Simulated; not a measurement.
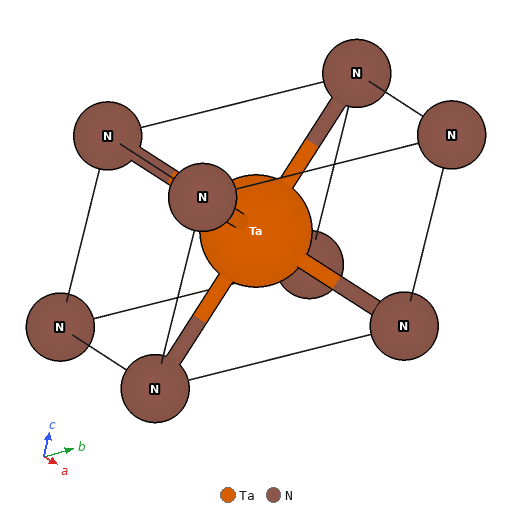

System: TaN, space group Fm-3m (No. 225). The picture shows the cell.

Starting cell:
```yaml
crystal:
  lattice:
    - [0.00000, 2.17900, 2.17900]
    - [2.17900, 0.00000, 2.17900]
    - [2.17900, 2.17900, 0.00000]
  atoms:
    - { symbol: Ta, position: [0.50000, 0.50000, 0.50000] }
    - { symbol: N, position: [0.00000, 0.00000, 0.00000] }
```

How it was computed, with an electronic-structure code: biaxial strain in the xy plane and strain along z of a crystal, fractional coordinates fixed, by plane-wave density functional theory with PAW datasets, free energies less that of the undisturbed cell, pressure positive in compression. Level: PBE, no spin polarisation.

- wave cutoff: 420 eV
- k mesh: 18×18×18
- occupations: Gaussian
- smearing width: 0.15 eV
- k shift: (0, 0, 0) (mesh steps)
- start: as given

What does the calculation give for the map of the energy change and pressure over strain zz and strain xx = yy? The grid: strain zz −0.05, −0.025, 0, 0.025, 0.05 ; strain xx = yy −0.05, −0.025, 0, 0.025, 0.05.

At the origin a neighbouring grid point lies 10 meV/atom lower, so the given structure isn't at the minimum of this landscape. The energy change is least, −10 meV/atom, at strain zz of 0 and strain xx = yy of 0.025, and largest, 471 meV/atom, at strain zz of −0.05 and strain xx = yy of −0.05. Near the origin the softest direction lies along strain zz, turned by about 14° so that strain xx = yy takes the opposite sign; the curvature across the valley is 2.7 times that along it. The pressure is least, −28 GPa, at strain zz of 0.05 and strain xx = yy of 0.05, and largest, 98 GPa, at strain zz of −0.05 and strain xx = yy of −0.05.

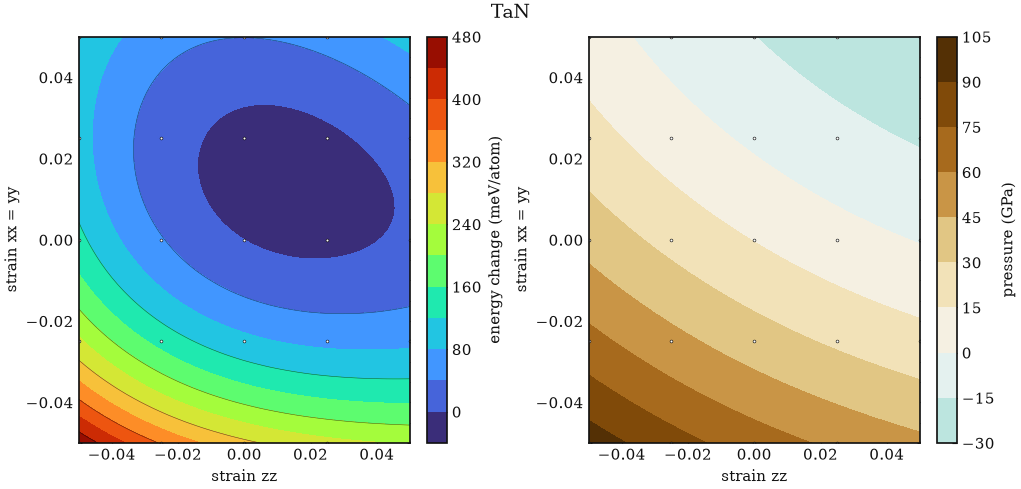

Keep in mind: reference crystal is not relaxed.

Cost: 25 of the runs behind this (PBE single point; inputs of 2 atoms) took 3.2 to 10 s of wall time each (median 7.7 s), on one thread of Intel Xeon Platinum 8488C (Sapphire Rapids). Launch command: `dft run input.yaml --threads 1 --pin off --max-ram 2560MiB --backend cpu --events-out ev --progress --plain --runs-dir out`. The hosts were shared, so the times are rough. The program was a development build.
